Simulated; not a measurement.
Single-point calculation of AlGaP₂ (part 2 of 2)

Continued. System: AlGaP₂ (slab, 20 atoms in the cell). Method: DFT PBEsol, scalar-relativistic, plane waves, PAW, no spin polarisation; cutoff 420 eV, 6×5×1 k-mesh, Gaussian smearing of 0.05 eV. The structure derives from a Materials Project entry. It belongs to a series of runs on one base structure; here: (1 1 1) slab cut from the bulk.

Geometry of the input (Å; fractional positions):
```
5.4576  0.0000  0.0000
-2.7288  6.0971  0.0000
0.0000  0.0000  26.5919
Al 0.6999  0.3998  0.2820
P  0.2998  0.0995  0.3050
Ga 0.3998  0.7997  0.3279
P  0.9999  0.4999  0.3509
Al 0.0998  0.1995  0.3738
P  0.6996  0.8992  0.3967
Ga 0.7997  0.5994  0.4197
P  0.3998  0.2996  0.4427
Al 0.4996  0.9992  0.4656
P  0.0995  0.6989  0.4885
Ga 0.1995  0.3991  0.5115
P  0.7996  0.0993  0.5344
Al 0.8995  0.7989  0.5573
P  0.4993  0.4986  0.5803
Ga 0.5994  0.1988  0.6032
P  0.1995  0.8990  0.6262
Al 0.2993  0.5986  0.6491
P  0.8991  0.2983  0.6720
Ga 0.9992  0.9985  0.6950
P  0.5993  0.6986  0.7180
```

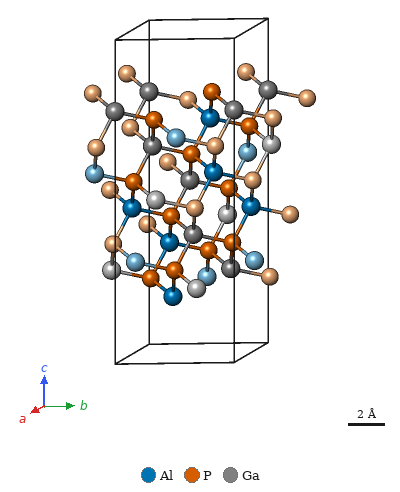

**Figure 1.** The input geometry (ball-and-stick view of the cell of the calculation, with the vacuum cut short, seen slightly off an axis; neighbours outside the cell are drawn fainter). An atom can appear more than once, as a periodic image.

Output, continued
```
--- Forces (eV/Å), atoms counted from 1 ---
  atom   1  Al    -0.86124369     0.03570816     0.61951221
  atom   2  P      0.28276200    -0.27926690    -0.59625070
  atom   3  Ga    -0.34392983     0.48744988     0.45706355
  atom   4  P      0.44303178    -0.07373988    -0.35457316
  atom   5  Al     0.39489696    -0.12578891    -0.08715438
  atom   6  P      0.32996942    -0.17909846    -0.26622305
  atom   7  Ga    -0.21027409     0.09559504     0.20098570
  atom   8  P     -0.02466335     0.02102897    -0.02719323
  atom   9  Al    -0.10792500     0.05239943     0.08562531
  atom  10  P      0.14263658    -0.02491371    -0.05467456
  atom  11  Ga     0.11628991    -0.01228194     0.10944089
  atom  12  P      0.05544802    -0.02270086    -0.23459543
  atom  13  Al    -0.29700241    -0.05246394     0.07403621
  atom  14  P      0.07124197     0.01384003    -0.18021768
  atom  15  Ga     0.14075691    -0.08169655     0.15238168
  atom  16  P      0.42676409     0.30854696     0.16910167
  atom  17  Al     0.27945010     0.01099009     0.17689681
  atom  18  P     -0.10272449     0.64646573     0.54083632
  atom  19  Ga    -1.52142293    -0.84390126    -1.11993958
  atom  20  P      0.78593664     0.02381472     0.33493513
  max |Σ_I F_I| component: 1.34e-5 eV/Å
--- Stress (GPa, compression-positive) ---
       -0.909405       0.032427       0.101608
        0.032427      -0.858978      -0.101378
        0.101607      -0.101391      -0.138835
  P = ⅓ Tr σ = -0.6357 GPa (-6.357 kbar)
--- Band table (eV; the first three rows and the last of 16) ---
  k-point 0: bands = ["-14.7702", "-14.7312", "-14.7215", "-14.7068", "-14.6965", "-14.6873", "-14.6596", "-14.6454", "-14.6312", "-14.6243", "-14.6174", "-14.6140", "-14.6063", "-14.5460", "-14.5356", "-14.5295", "-14.5171", "-14.5133", "-14.4434", "-14.4367", "-14.4220", "-14.4167", "-14.4011", "-14.3319", "-14.3198", "-12.0881", "-11.5239", "-10.7610", "-9.9672", "-9.8099", "-9.7495", "-9.5777", "-9.3049", "-9.2505", "-8.6804", "-6.3725", "-6.1130", "-5.9045", "-5.7876", "-5.4974", "-5.2335", "-4.7755", "-3.9275", "-3.8549", "-3.7509", "-3.4809", "-3.3396", "-3.2026", "-3.1774", "-2.7690", "-2.7363", "-2.5464", "-2.4733", "-2.3180", "-2.2815", "-2.1618", "-1.7928", "-1.4798", "-1.1425", "-1.0403", "-0.6030", "-0.5397", "-0.3350", "-0.2107", "0.2296", "0.4599", "0.5484", "1.1246", "2.0104", "2.1764", "2.6977", "3.0458", "3.1678", "3.3686", "3.5536", "3.6261", "3.7618", "3.7975", "4.0724", "4.1405", "4.1898", "4.3371", "4.5019", "4.5611", "4.6089"]
  k-point 1: bands = ["-14.7707", "-14.7308", "-14.7214", "-14.7066", "-14.6966", "-14.6873", "-14.6598", "-14.6452", "-14.6313", "-14.6241", "-14.6175", "-14.6140", "-14.6064", "-14.5461", "-14.5354", "-14.5297", "-14.5171", "-14.5132", "-14.4434", "-14.4367", "-14.4219", "-14.4166", "-14.4012", "-14.3320", "-14.3198", "-11.9658", "-11.4121", "-10.6778", "-10.3151", "-9.9522", "-9.8649", "-9.5782", "-9.3489", "-9.2602", "-8.7505", "-6.4565", "-6.0435", "-5.8304", "-5.4773", "-5.3172", "-5.0640", "-4.8235", "-3.9499", "-3.6342", "-3.5864", "-3.5194", "-3.1418", "-3.0687", "-2.9938", "-2.8665", "-2.6925", "-2.6170", "-2.4696", "-2.3845", "-2.1095", "-2.0268", "-1.7728", "-1.5876", "-1.3709", "-1.1013", "-0.9380", "-0.5433", "-0.4422", "-0.2788", "0.2460", "0.3980", "0.6885", "1.2094", "1.8282", "2.2381", "2.4765", "2.7151", "2.8835", "2.9515", "3.1597", "3.3134", "3.5323", "3.6155", "3.7281", "3.8937", "4.0252", "4.1346", "4.3266", "4.3879", "4.5131"]
  k-point 2: bands = ["-14.7714", "-14.7303", "-14.7212", "-14.7064", "-14.6967", "-14.6872", "-14.6602", "-14.6449", "-14.6314", "-14.6238", "-14.6176", "-14.6140", "-14.6065", "-14.5462", "-14.5349", "-14.5300", "-14.5171", "-14.5131", "-14.4434", "-14.4368", "-14.4218", "-14.4164", "-14.4015", "-14.3320", "-14.3199", "-11.6224", "-11.1669", "-10.8976", "-10.5815", "-10.2678", "-9.9707", "-9.6459", "-9.4191", "-9.2922", "-8.8632", "-6.5668", "-6.0601", "-5.6153", "-5.4104", "-4.9172", "-4.7333", "-4.2042", "-4.0924", "-3.6229", "-3.4644", "-3.3019", "-2.9087", "-2.8567", "-2.7816", "-2.6684", "-2.5714", "-2.5344", "-2.4889", "-2.3092", "-2.1340", "-2.0742", "-1.9776", "-1.6639", "-1.6269", "-1.4372", "-1.1965", "-0.6499", "-0.5157", "-0.3873", "0.1967", "0.2654", "0.8819", "1.2081", "1.6228", "1.7645", "1.9383", "2.2154", "2.4548", "2.7325", "2.9634", "3.0491", "3.1399", "3.2946", "3.5103", "3.7222", "3.9554", "4.0823", "4.3027", "4.4811", "4.5409"]
  k-point 15: bands = ["-14.7591", "-14.7418", "-14.7179", "-14.7066", "-14.7052", "-14.6885", "-14.6589", "-14.6452", "-14.6258", "-14.6215", "-14.6212", "-14.6154", "-14.6084", "-14.5423", "-14.5378", "-14.5358", "-14.5169", "-14.5117", "-14.4455", "-14.4353", "-14.4245", "-14.4168", "-14.4107", "-14.3314", "-14.3188", "-11.1155", "-10.8852", "-10.7174", "-10.5520", "-10.2882", "-10.1359", "-9.9358", "-9.7369", "-9.5382", "-8.7560", "-6.3476", "-6.0117", "-5.9286", "-5.6965", "-5.6229", "-5.2619", "-4.7594", "-4.6759", "-4.0865", "-3.7694", "-3.5262", "-3.3343", "-3.0788", "-2.8598", "-2.5533", "-2.2942", "-2.1361", "-2.0690", "-1.8145", "-1.7578", "-1.6501", "-1.5118", "-1.4280", "-1.3598", "-1.2353", "-1.0515", "-0.6507", "-0.4151", "-0.2278", "0.1927", "0.3951", "0.8454", "0.9772", "1.8866", "2.6448", "2.9698", "3.2018", "3.3067", "3.5264", "3.6928", "3.8639", "3.9941", "4.0622", "4.2569", "4.3803", "4.4393", "4.5094", "4.5988", "4.7376", "4.7928"]
```

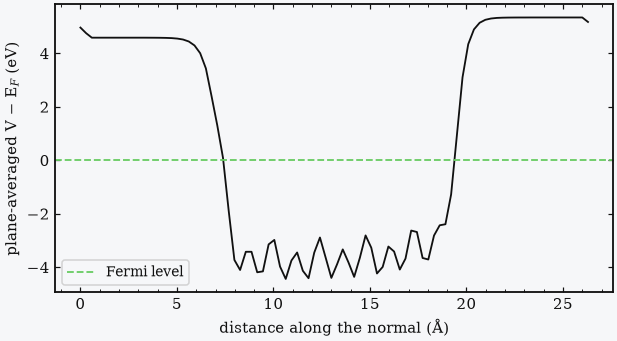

**Figure 2.** Plane average of the electrostatic potential energy of an electron across the cell, from the Fermi level. The vacuum level lies 5.34 eV above the Fermi level on the upper side and 4.58 eV on the lower.

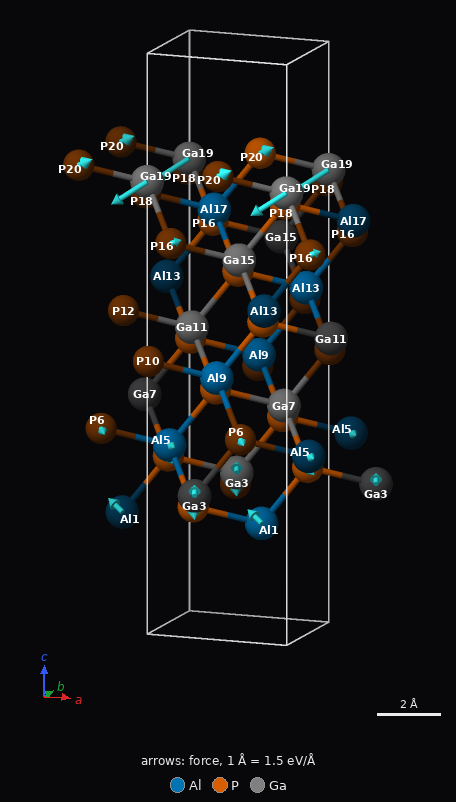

**Figure 3.** Forces on the atoms as teal arrows (ball-and-stick view of the cell of the calculation, with the vacuum cut short, seen slightly off an axis; neighbours outside the cell are drawn fainter; atoms are numbered from 1 in the order of the input); the smallest are left out. The largest act on Ga19 (2.07 eV/Å); Al1 (1.06 eV/Å); P18, P20 (0.85 eV/Å); Ga3 (0.75 eV/Å), among others. The geometry is not a stationary point of this energy.

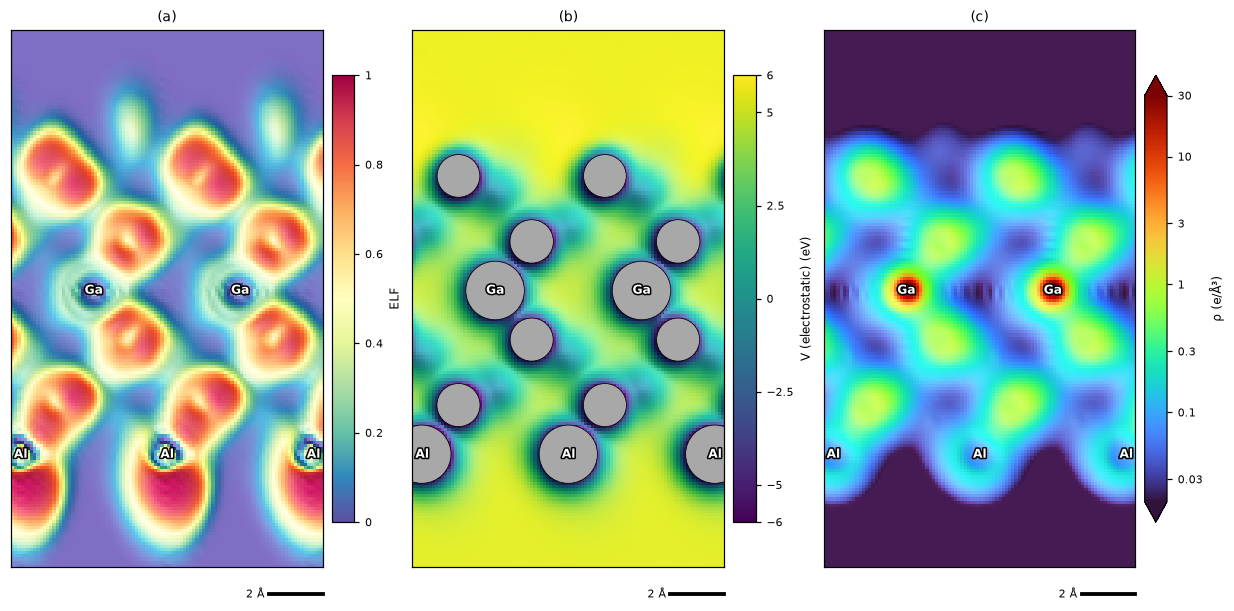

**Figure 4.** (a) ELF; (b) electrostatic potential energy of an electron; (c) valence pseudo-density on the (010) plane of the calculation cell, a cut from vacuum to vacuum. Grey discs, where drawn, cover atomic cores. Atoms in the plane: Al and Ga. The density dies away to nearly zero in the vacuum. The strong features right at Ga lie inside the PAW spheres (semicore, d or f shells) and say nothing about bonding. In a PAW calculation such maps are meaningful between the atoms, not at the nuclei.

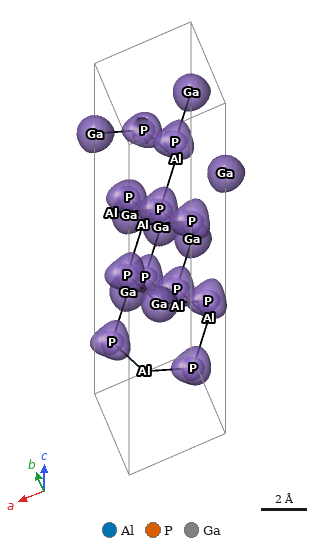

**Figure 5.** Isosurface of the valence pseudo-density at 0.6 e/Å³ (purple), seen at an oblique angle. Sticks mark near contacts. At this value the density breaks into separate islands; it holds about 50 % of the electrons treated as valence (semicore included). It is pinched off along the Ga–P (2.36 Å) and Al–P (2.36 Å) contacts. On the grid the lowest density along these lines, outside the cores, is 0.52 e/Å³ (Ga–P, 2.36 Å) and 0.38 e/Å³ (Al–P, 2.36 Å).

Cost: the PBEsol single point behind this (20 atoms in its input) took 96 s on 2 threads of Intel Xeon Platinum 8488C (Sapphire Rapids), with a peak memory of 1.8 GiB. Command: `dft run input.yaml --threads 2 --pin off --max-ram 5120MiB --backend cpu --events-out ev --progress --plain --runs-dir out`. The host was shared, so the time is rough. The program was a development build.
